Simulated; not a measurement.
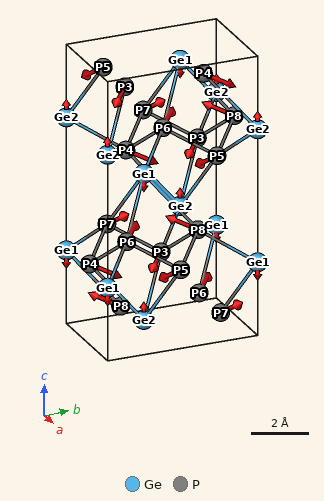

One vibrational mode of a crystal of GeP3 at the zone centre. The red arrows are the displacements of the atoms (eigenvector over the root of the mass), of arbitrary overall length and sign. The picture is a ball-and-stick view of the conventional cell (3 times the calculation's cell), seen slightly off an axis. Lengths and directions refer to the drawn axes.

Level of theory: DFT PBE, scalar-relativistic, plane waves, PAW. Settings: plane-wave cutoff 420 eV; k-point mesh 6 × 6 × 6; occupations fermi dirac; smearing width 0.15 eV; no spin polarisation.

The frequencies depend somewhat on the k-mesh and the smearing.

> What mode is this, and where does it lie in the spectrum?

This is the A₁g mode at 305 cm⁻¹, optical level 9 of 14, counted from below, Raman-active by symmetry. Atoms of one kind move against one another, with no net shift of any sublattice; of the bonds it mainly stretches Ge–P, some lengthening while others shorten; the kinetic energy is shared as P 90 %, Ge 10 %.

Time and hardware: the PBE phonon run behind this took 5.4 min on one thread of Intel Xeon Platinum 8488C (Sapphire Rapids), with a peak memory of 2 GiB. Command: `dft run input.yaml --threads 1 --pin off --max-ram 2560MiB --backend cpu --events-out ev --progress --plain --runs-dir out`. The host was shared with other jobs. The program was a development build.
